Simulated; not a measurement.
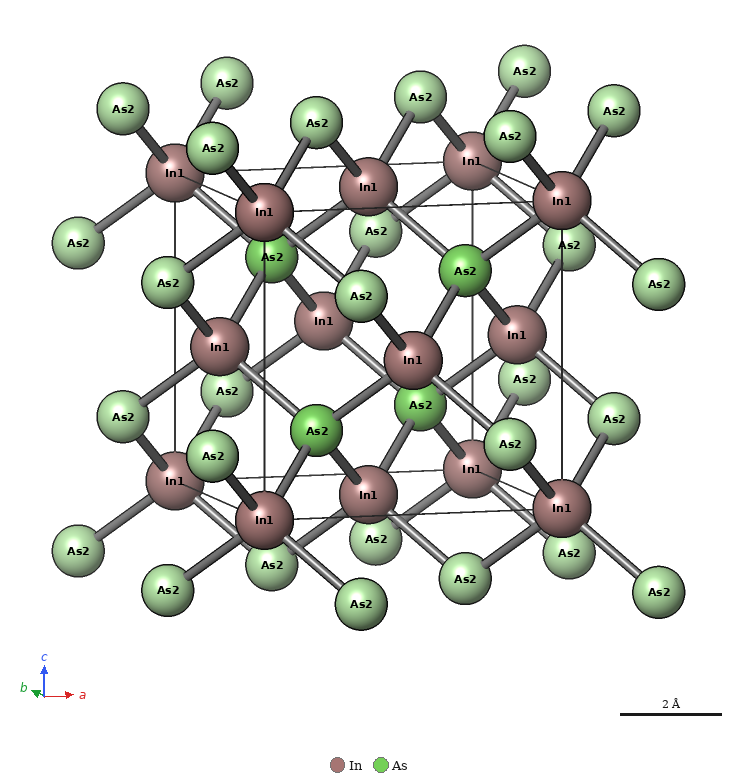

The structure as given in the input (ball-and-stick view of the cell 4 times as large as that of the calculation, set on its symmetry axes, seen slightly off an axis; neighbours outside the cell are drawn fainter; atoms are numbered from 1 in the order of the input). Near neighbours in the crystal (not all of them lie inside the picture): In has 4 As at 2.67 Å; As has 4 In at 2.67 Å.

## Field-gradient calculation, with input and output: InAs

InAs (F-43m, 2 atoms in the cell), computed with DFT, PBE, PAW with the program's default frozen-core files, scalar-relativistic, no spin polarisation.

The structure derives from an entry of the Crystallography Open Database. Its volume is 1.06 times that of the source entry. It belongs to a series of runs on one base structure; here: volume scaled by 1.06, PAW files. Figures and captions count atoms from 1; the log counts them from 0 in places.

Output
```
In: output.efg is read without spin–orbit coupling, which moves field gradients at and beside such atoms by some per cent and up to a factor of two; PAW files take it under magnetization.noncollinear and magnetization.spin_orbit
Engine: dft, aarch64-unknown-linux-gnu
Pseudopotentials: kind: paw
Pseudopotential: In, paw, valence charge 13, recommended cutoff 420 eV (normal), In.paw
Pseudopotential: As, paw, valence charge 15, recommended cutoff 420 eV (normal), As.paw
Functional definition: PBE
  parameter kappa = 0.804
  parameter beta = 0.06672455060314922
  exchange = pbe_x(kappa = kappa, mu = beta*pi^2/3)
  correlation = pbe_c(beta = beta)
Crystal: 2 atoms, lattice volume = 58.625 Å³
Basis set: ecut = 420 eV, 1139 PW (Γ), exchange–correlation on 60×60×60 points (8 copies of the dense FFT grid, shifted against one another)
Bands: 18, of which v1, the nominal top of the filled ones, is band 14 counted from 1 (13 counted from 0)
Symmetry: 24 space group operations
Space group: F-43m (ITA 216), of the structure as read, at distance tolerance 3.9e-5 Å
k-points: 47 of 1000 (time reversal used)
Non-local potential: In, projectors of the file, l = 0: 2, l = 1: 2, l = 2: 2, l = 3: 2
Non-local potential: As, projectors of the file, l = 0: 2, l = 1: 2, l = 2: 3, l = 3: 1
PAW form: soft (Blöchl's): semilocal exchange-correlation on the pseudo side does not see the compensation charge
PAW one-centre angular grid: In, 590 points (default); XC on 64 Gauss nodes
PAW one-centre angular grid: As, 590 points (default); XC on 64 Gauss nodes
Initial density: superposition of atomic densities (neutral atoms: chi_scale 0, normalization atom), corrected by the library's trained network
Initial wavefunctions: pseudopotential atomic-orbital guess
Functional: x = pbe(κ = 0.804, μ = 0.2195149727645171), c = pbe(β = 0.06672455060314922)
SCF iter   1: F=—  HF=-10454.471248 eV  |F-HF|=—  |Δ(HF+E_count)|=         —  Δρ=2.49e-3  dr2=8.15e-3  ethr=1.77e-3  ⟨swp⟩=5.9  Hψ=4163  notcnv=0
preconditioner: auto → none  [insulator: Δε(μ)=0.757 eV  Ē_g=14.495 eV  σ=0.080 eV  W_gap=0.90  n_scr=14 (ndim 8)  ℏωp=20.6 eV  f_vac=0.122  D(μ)=0.02/eV (n_scr^D=0)  ε∞_Penn≈3.0]
SCF iter   2: F=—  HF=-10454.468168 eV  |F-HF|=—  |Δ(HF+E_count)|=   3.08e-3  Δρ=1.01e-3  dr2=7.20e-4  ethr=2.91e-5  ⟨swp⟩=2.0  Hψ=1772  notcnv=0
SCF iter   3: F=—  HF=-10454.468036 eV  |F-HF|=—  |Δ(HF+E_count)|=   1.32e-4  Δρ=3.01e-4  dr2=7.62e-5  ethr=2.57e-6  ⟨swp⟩=2.0  Hψ=1270  notcnv=0
SCF iter   4: F=—  HF=-10454.468089 eV  |F-HF|=—  |Δ(HF+E_count)|=   5.28e-5  Δρ=1.09e-4  dr2=8.71e-6  ethr=2.72e-7  ⟨swp⟩=2.0  Hψ=1035  notcnv=0
SCF iter   5: F=—  HF=-10454.468101 eV  |F-HF|=—  |Δ(HF+E_count)|=   1.22e-5  Δρ=3.37e-5  dr2=8.02e-7  ethr=3.11e-8  ⟨swp⟩=2.0  Hψ=1507  notcnv=0
SCF iter   6: F=-10454.468101 eV  HF=-10454.468101 eV  |F-HF|=6.42e-9  |Δ(HF+E_count)|=   1.93e-7  Δρ=6.05e-6  dr2=1.64e-8  ethr=3.57e-10  ⟨swp⟩=10.2  Hψ=6474  notcnv=0
SCF 1 converged in 6 iterations: F = -10454.468101 eV  dr2 = 1.64e-8
  Residual-converged pass: ⟨swp⟩=1.0  Hψ=1035  notcnv=0  max |occ|·‖R‖ = 7.0e-9 eV (tolerance 1.0e-8 eV)  dr2=1.64e-8  dr2_onsite=4.26e-8  max |Δocc| = 1.2e-11
  greatest PAW one-centre occupation: 0.999 electrons in one spin orbital (limit 2), on the As atom at site 1 (counted from 0), in its partial waves of l = 2
SCF converged after 6 iterations
Free energy (F): -10454.468101 eV
Harris-Foulkes:  -10454.468101 eV  (|F-HF|=6.42e-9)
Internal energy: -10454.467361 eV  (E = F + TS)
E sigma→0 (E₀):  -10454.467731 eV
Entropy (-TS):   -0.000740 eV (-0.370 meV/atom)
Fermi energy:    7.261163 eV
--- Per-component energies (eV) ---
  E_band       = -330.065968
  E_kinetic    = 345.546683
  E_local      = -3353.335339  (includes V_loc(G=0)·N_el)
  E_nonlocal   = -303.364896
  E_hartree    = 1615.556530
  E_xc         = -293.981612
  E_vxc        = -177.860224  (∫ρ·V_xc dr)
  E_paw        = -5990.631977  (= ΣΔE_a)
  E_vpaw       = -72.170967  (= ΣTr[D̂ρ^β])
  E_aug_tail   = 0.000035  (compensation charges beyond the density's cutoff)
  E_ewald      = -2474.256784
  E_smearing   = -0.000740  (= −TS)
  E_closure    = -0.000000  (closes the sum)
  Σ components = -10454.468101   (vs F -10454.468101, Δ=0.00e0)
--- Forces (eV/Å), atoms counted from 1 ---
  atom   1  In    -0.00000000     0.00000000     0.00000000
  atom   2  As     0.00000000    -0.00000000     0.00000000
  max |Σ_I F_I| component: 1.85e-16 eV/Å
--- Stress (GPa, compression-positive) ---
        0.480698       0.000000      -0.000000
        0.000000       0.480698       0.000000
        0.000000       0.000000       0.480698
  P = ⅓ Tr σ = 0.4807 GPa (4.807 kbar)
--- PAW observables at the nuclei: V_zz in 10²¹ V/m², potentials from the cell's mean, atoms counted from 1 ---
  atom   1  In V_zz =    -0.000000   η = 0.0000   by run symmetry: forbidden
            electrostatic potential = -7936.008747 V   contact ρ = 1133014.941745 e/Å³
  atom   2  As V_zz =    +0.000000   η = 0.0000   by run symmetry: forbidden
            electrostatic potential = -4514.160791 V   contact ρ = 235498.691058 e/Å³
--- Band table (eV; the first three rows and the last of 47) ---
  k-point 0: bands = ["-27.8254", "-27.8254", "-27.8254", "-27.8191", "-27.8191", "-7.1930", "-7.1930", "-7.1930", "-7.0900", "-7.0900", "-4.4154", "6.5896", "7.0850", "7.0850", "7.0850", "10.9726", "10.9726", "10.9726"]
  k-point 1: bands = ["-27.8254", "-27.8254", "-27.8254", "-27.8191", "-27.8191", "-7.2031", "-7.1899", "-7.1899", "-7.0901", "-7.0901", "-4.3221", "5.4970", "6.9693", "6.9693", "7.8574", "11.0115", "11.1473", "11.1473"]
  k-point 2: bands = ["-27.8254", "-27.8253", "-27.8253", "-27.8191", "-27.8191", "-7.2287", "-7.1823", "-7.1823", "-7.0897", "-7.0897", "-4.0578", "4.1365", "6.7069", "6.7069", "8.2048", "11.5044", "11.5044", "11.5613"]
  k-point 46: bands = ["-27.8255", "-27.8252", "-27.8250", "-27.8191", "-27.8188", "-7.3234", "-7.1498", "-7.1320", "-7.1042", "-7.0814", "-2.6092", "1.6122", "4.4262", "4.5079", "10.7054", "10.7582", "12.6650", "13.4776"]
```

File rho_z.tsv
```
# z_ang	rho[e/angstrom^3]
# format = dft-planar-average/11
# lattice	0.000000000	3.083309175	3.083309175
# lattice	3.083309175	0.000000000	3.083309175
# lattice	3.083309175	3.083309175	0.000000000
# sites	2
# site	49	0.000000000	0.000000000	0.000000000
# site	33	4.624963763	4.624963763	4.624963763
0.000000	8.100513e-1
0.145349	7.509644e-1
0.290697	6.401049e-1
0.436046	5.034125e-1
0.581394	3.688948e-1
0.726743	2.566691e-1
0.872092	1.757094e-1
1.017440	1.245829e-1
1.162789	9.555876e-2
1.308137	8.031494e-2
1.453486	7.355753e-2
1.598834	7.280183e-2
1.744183	7.687221e-2
1.889532	8.546384e-2
2.034880	9.880336e-2
2.180229	1.177834e-1
2.325577	1.464010e-1
2.470926	1.960183e-1
2.616275	2.882560e-1
2.761623	4.482773e-1
2.906972	6.799433e-1
3.052320	9.354032e-1
3.197669	1.120068e0
3.343018	1.155378e0
3.488366	1.048162e0
3.633715	8.876660e-1
3.779063	7.715203e-1
3.924412	7.400864e-1
4.069760	7.703037e-1
4.215109	8.093839e-1
```

File v_z.tsv
```
# z_ang	v_es[eV]	v_tot[eV]
# format = dft-planar-average/11
# xc	pbe
# density_cutoff_ev	1680
# datasets	In=:simpson_from_first_knot:soft	As=:simpson_from_first_knot:soft
# lattice	0.000000000	3.083309175	3.083309175
# lattice	3.083309175	0.000000000	3.083309175
# lattice	3.083309175	3.083309175	0.000000000
# sites	2
# site	49	0.000000000	0.000000000	0.000000000
# site	33	4.624963763	4.624963763	4.624963763
0.000000	2.767454e-1	-1.106835e1
0.145349	1.027776e0	-9.915814e0
0.290697	1.806200e0	-8.613340e0
0.436046	2.693149e0	-7.088682e0
0.581394	3.753293e0	-5.297451e0
0.726743	4.960355e0	-3.301847e0
0.872092	6.243169e0	-1.249849e0
1.017440	7.479950e0	6.430884e-1
1.162789	8.517002e0	2.151178e0
1.308137	9.248058e0	3.128871e0
1.453486	9.713476e0	3.677407e0
1.598834	9.985238e0	3.963438e0
1.744183	1.006932e1	3.978494e0
1.889532	9.959465e0	3.684203e0
2.034880	9.594299e0	3.041383e0
2.180229	8.920185e0	2.004205e0
2.325577	8.061470e0	7.149268e-1
2.470926	7.263543e0	-5.556816e-1
2.616275	6.699372e0	-1.632095e0
2.761623	6.380990e0	-2.472710e0
2.906972	6.188201e0	-3.159393e0
3.052320	5.940722e0	-3.859015e0
3.197669	5.410295e0	-4.797536e0
3.343018	4.457832e0	-6.137345e0
3.488366	3.173905e0	-7.806205e0
3.633715	1.783212e0	-9.547666e0
3.779063	5.455278e-1	-1.104481e1
3.924412	-3.002235e-1	-1.202252e1
4.069760	-5.967007e-1	-1.232566e1
4.215109	-3.449702e-1	-1.195412e1
```

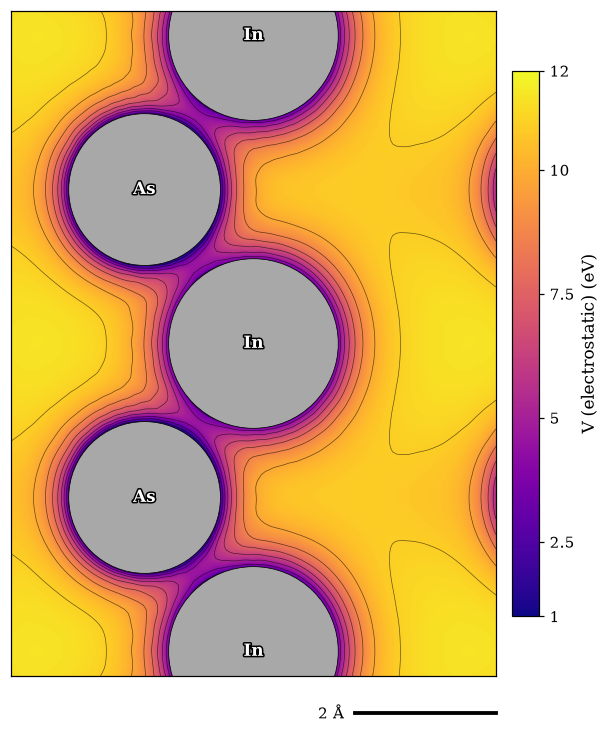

Electrostatic potential (local pseudopotential plus Hartree) felt by an electron on the (011) plane of the conventional cell. Grey discs, where drawn, cover atomic cores. The plane passes through In and As nuclei. Outside the cores the potential energy rises away from the atoms and is highest about 2.7 Å from the nearest atoms; outside the discs it spans about 10 eV, and its zero is arbitrary. The plotted fields are those of the smooth pseudo-waves, so they aren't physical inside the PAW spheres.

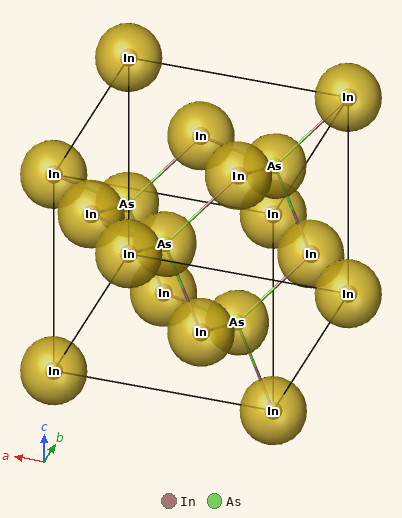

Isosurface of the valence pseudo-density at 0.8 e/Å³ (yellow), seen at an oblique angle. Sticks mark near contacts. The outline is the cell set on symmetry axes. At this value the density breaks into separate islands; it holds about 70 % of the electrons treated as valence (semicore included). It is pinched off along the In–As (2.67 Å) contacts. On the grid the lowest density along these lines, outside the cores, is 0.38 e/Å³ (In–As, 2.67 Å).

This output came from the following input.

The input
```yaml
crystal:
  lattice:
    - [0.0, 3.083309175, 3.083309175]
    - [3.083309175, 0.0, 3.083309175]
    - [3.083309175, 3.083309175, 0.0]
  atoms:
    - { symbol: In, position: [0.0, 0.0, 0.0] }
    - { symbol: As, position: [0.75, 0.75, 0.75] }
kpoints:
  mp_grid: { grid: [10, 10, 10] }
scf:
  occupations: { method: fermi_dirac, width: 0.08 }
hamiltonian:
  xc: pbe
  pseudopotentials: { kind: paw }
output:
  forces: true
  stress: true
  eigenvalues: true
  efg: { contact_densities: true }
  write_density: true
  write_potential: true
  elf: true
  volumetric_format: npy
```

Launch command:
```bash
dft run input.yaml --threads 1 --pin off --max-ram 2048MiB --backend cpu --events-out ev --progress --plain --runs-dir out
```

Key numbers

```csv
quantity,value
outcome,converged
space group (tolerance 0.01 Å),F-43m (216)
electrons treated,28
free energy,−10454.4681 eV
Fermi energy,7.261 eV
pressure,0.48 GPa
field gradient V_zz (10²¹ V/m²),zero at all sites
largest force (length of the vector),under 0.001 eV/Å
hardware,"1 thread of Arm Neoverse V1, 24 GiB of memory available, shared host"
wall time,8 s
peak memory,0.4 GiB
```

Remarks

The program warns: the field gradients leave out spin–orbit coupling.
